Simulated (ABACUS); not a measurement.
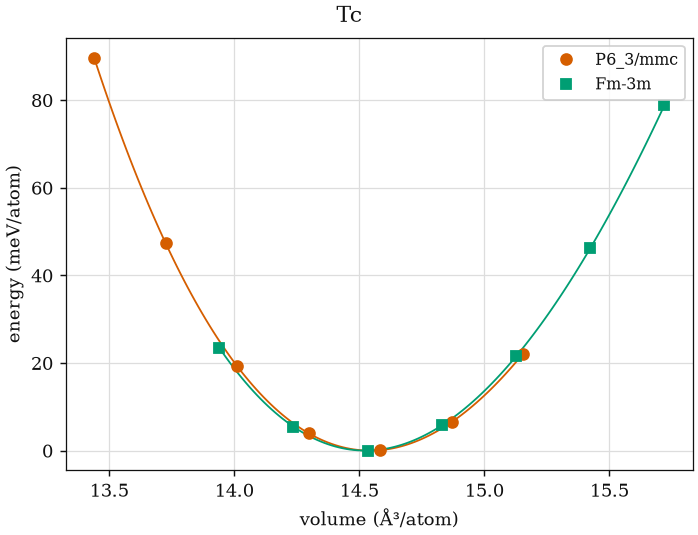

The plot gives the computed energy against volume, with one curve for each structure, for Tc. Each energy curve has its own zero, so the curves don't rank the structures.

Method: DFT in plane waves or numerical atomic orbitals with pseudopotentials, no spin polarisation; energies at scaled volumes of the given cell, shape and fractions fixed, counted from the fit's minimum, third-order Birch-Murnaghan fit (ABACUS 3.10.1). Level: PBE.

occupations Fermi–Dirac; smearing width 0.05 eV; potentials PseudoDojo NC SR 0.4.1 PBE standard.

Settings that differ: P6_3/mmc: density cutoff 5440 eV, wave cutoff 1360 eV, k mesh 11×11×6; Fm-3m: density cutoff 4570 eV, wave cutoff 1140 eV, k mesh 12×12×12.

Tabulate the plotted points.

P6_3/mmc:
```tsv
volume (Å³/atom)	energy (meV/atom)
13.44	89.72
13.73	47.42
14.01	19.29
14.30	3.96
14.58	0.13
14.87	6.50
15.16	22.13
```

Fm-3m:
```tsv
volume (Å³/atom)	energy (meV/atom)
13.94	23.43
14.24	5.46
14.53	0.00
14.83	5.75
15.13	21.50
15.42	46.18
15.72	78.83
```

Note: home made orbitals (P6_3/mmc); the atomic fractions, and in a volume scan the shape, are frozen while scaling, which makes layered, chain and framework solids too stiff.

Cost: 16 timed runs behind this (PBE equation of state) needed 2.4 to 42 s of wall time each (median 5.7 s), on 4 MPI ranks of Intel Xeon Platinum 8488C (Sapphire Rapids) or Intel Xeon at 2.8 GHz (Skylake/Cascade Lake). Launch command: `OMP_NUM_THREADS=1 mpirun -np 4 abacus > log`. The hosts were shared with other jobs.
